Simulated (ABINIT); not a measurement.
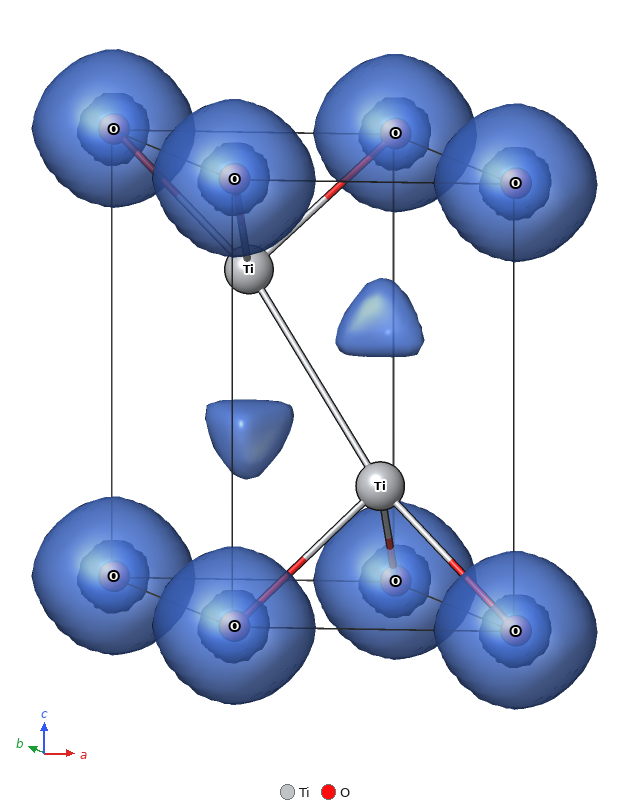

Ti₂O. Isosurface of the electron localisation function at 0.7 (blue), seen slightly off an axis. Core shells and regions of very low density are left out. Sticks mark near contacts.

Space group P1; not relaxed (largest force 1.4 eV/Å); computed pressure about 4 GPa in this cell.

Level of theory: Kohn-Sham DFT of a periodic cell, PBEsol, PseudoDojo NC SR PBEsol v0.4.1 standard in ABINIT 10.8.3.

In a pseudopotential calculation such maps are meaningful between the atoms, not at the nuclei.

```xyz
3
Lattice="2.9194 0.0000 0.0000 -1.4597 2.5283 0.0000 0.0000 0.0000 4.7130" Properties=species:S:1:pos:R:3 pbc="T T T"
Ti    0.0328    1.6730    3.4364
Ti    1.4610    0.8678    1.3371
O     0.0205    0.0285    0.0057
```

Where are the electrons localised?

The surface consists of one region wrapped around O (its valence shell) and two pockets between the atoms, centred on no nucleus (multi-centre or interstitial), counted in one cell of 3 atoms. Any copies at cell faces, edges or corners count once. Profiles from the grid: Ti–O (2.09 Å): the ELF peaks at about 0.85 in the valence shell of O, 0.5 Å from its nucleus, and is about 0.15 at the midpoint: no shared electron pair shows on this line. Ti–Ti (2.66 Å): the ELF is about 0.20 at the midpoint; no localised pair shows between them.

Timing: the PBEsol single point behind this (3 atoms in its input) took 21 min on one thread of Arm Neoverse V2. Command: `abinit run.abi > log 2>&1`. The host was shared with other jobs, which can slow a run.
